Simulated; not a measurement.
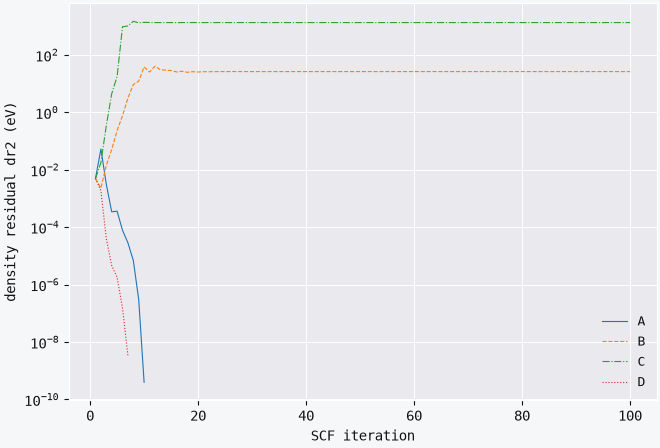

Convergence of one system under several settings.
The run: YbN (Fm-3m, 2 atoms in the cell), by DFT, PBE, PAW, plane waves, scalar-relativistic; cutoff 420 eV, 7×7×7 k-mesh, Fermi–Dirac smearing of 0.03 eV.
All start from atomic densities corrected by a trained network.

A: Broyden, beta 0.5, history 8, no preconditioner
B: linear mixing, beta 0.4, Kerker
C: linear mixing, beta 0.7, Kerker
D: default SCF settings

Question: Which runs converged, and in how many iterations?

Answer: Run D converged in 7 iterations. Run A converged in 10 iterations. Run B stopped unconverged after 100 (the residual grew by about 4 orders of magnitude and ended in a two-step oscillation of the energy, not drawn). Run C stopped unconverged after 100 (the residual grew by about 5 orders of magnitude and ended in a two-step oscillation of the energy, not drawn).

Question: Which is quickest by iteration count?

Answer: Run D (default SCF settings), with 7 against 10 for the next.

The converged runs agree in energy within 1 meV per atom.

Time and hardware: 4 timed runs behind this (inputs of 2 atoms; 2 unconverged or failed) lasted 0.64 to 14 s of wall time each, on 2 threads of Arm Neoverse V1. Launch command: `dft run input.yaml --threads 2 --pin off --max-ram 5120MiB --backend cpu --events-out ev --progress --plain --runs-dir out`. The hosts were shared, and the program was a development build.
